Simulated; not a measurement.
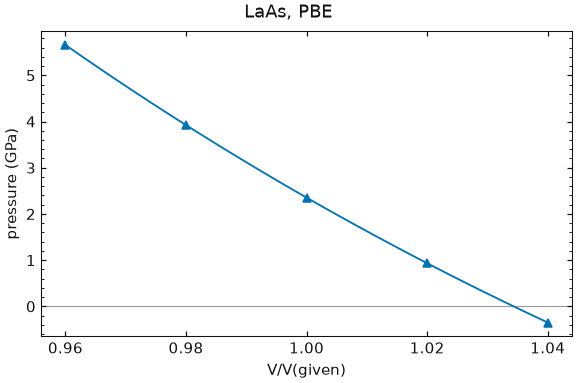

The figure shows the pressure against V/V(given) for LaAs, space group Fm-3m (No. 225).

Cell as given: a = 4.331 Å, b = 4.331 Å, c = 4.331 Å, α = 60.00°, β = 60.00°, γ = 60.00°; 2 atoms.

How it was computed, with an electronic-structure code: periodic Kohn-Sham DFT of a crystal at fixed atoms, scaled to the stated factor times the given cell; pressure positive in compression. Level: PBE.

| setting | value |
| --- | --- |
| method | frozen-core PAW |
| relativity | scalar |
| k mesh | 12×12×12 |
| occupations | Fermi–Dirac |
| smearing width | 0.03 eV |
| wave cutoff | 420 eV |
| PAW set | soft_2 |

V(given) is 28.72 Å³/atom.

Give the values behind the plot as a table.

```tsv
V/V(given)	pressure (GPa)
0.96	5.657
0.98	3.923
1.00	2.353
1.02	0.933
1.04	-0.350
```

Keep in mind: no spin-orbit coupling on heavy atoms.

Time and hardware: 5 timed runs behind this (inputs of 2 atoms) took 4.5 to 14 s of wall time each (median 4.6 s), on one thread (processor not recorded). The program was a development build.
